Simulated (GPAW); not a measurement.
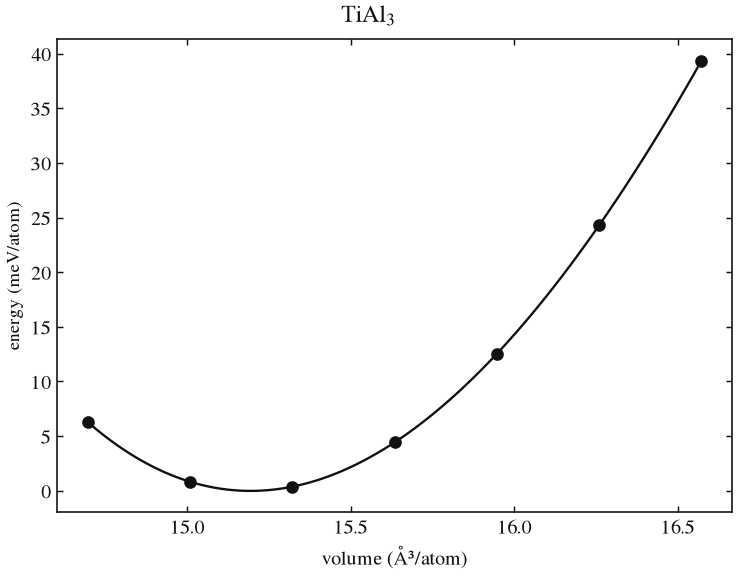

The plot gives the computed energy against volume for TiAl₃, space group I4/mmm (No. 139).

Cell as given: a = 5.062 Å, b = 5.062 Å, c = 5.062 Å, α = 135.64°, β = 135.64°, γ = 64.53°; 4 atoms.

How it was computed, with GPAW 26.7.0: PAW DFT in plane waves, on a grid or in atomic orbitals, no spin polarisation; energies at scaled volumes of the given cell, shape and fractions fixed, counted from the fit's minimum, third-order Birch-Murnaghan fit. Level: LDA.

```csv
setting,value
k mesh,7×7×7
occupations,Fermi–Dirac
smearing width,0.05 eV
potentials,GPAW PAW data sets (gpaw data 1.2.1)
wave cutoff,600 eV
program settings,basis pw
```

> What equilibrium volume and bulk modulus follow from the curve?

A third-order Birch–Murnaghan fit gives V0 = 15.19 Å³/atom, B0 = 117 GPa and B′ = 4.1.

Caveats: coarse k mesh; the atomic fractions, and in a volume scan the shape, are frozen while scaling, which makes layered, chain and framework solids too stiff.

Cost: the LDA equation of state behind this (4 atoms in its input) took 4.9 min of wall time on one thread of Arm Neoverse V2. The host was shared with other jobs.
